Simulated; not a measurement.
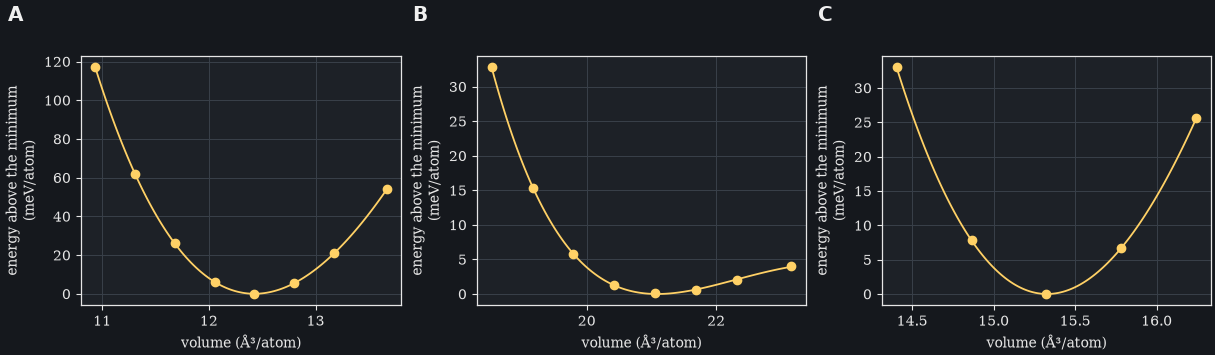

Each panel shows the energy above the minimum against volume for one of these solids: BiBrO, P4/nmm (No. 129); ScPd₃, Pm-3m (No. 221); Ti₃AlC₂, P6_3/mmc (No. 194).

Calculation: third-order Birch-Murnaghan fit to density functional energies at scaled volumes of the given relaxed cell, shape and atoms relaxed at each volume (as far as symmetry leaves them free); energies count from the fitted minimum; plane waves with PAW datasets, Γ-centred k mesh. Level: PBEsol, no spin polarisation.

> Match the panels to the solids.

A is Ti₃AlC₂ (energy above the minimum from −0.1 meV/atom to 117.0 meV/atom, V0 12.43 Å³/atom, B0 166 GPa); B is BiBrO (energy above the minimum from 0.1 meV/atom to 32.8 meV/atom, V0 21.09 Å³/atom, B0 15.3 GPa); C is ScPd₃ (energy above the minimum from 0.0 meV/atom to 33.0 meV/atom, V0 15.33 Å³/atom, B0 168 GPa).

For BiBrO, limits of the calculation: pressure derivative unusual.

Time and hardware: 21 of the runs behind this (inputs of 4 to 12 atoms) took 6.5 to 94 s of wall time each (median 21 s), on 1 to 4 threads of various AMD EPYC, Arm Neoverse and Intel Xeon processors. The hosts were shared, and the program was a development build.
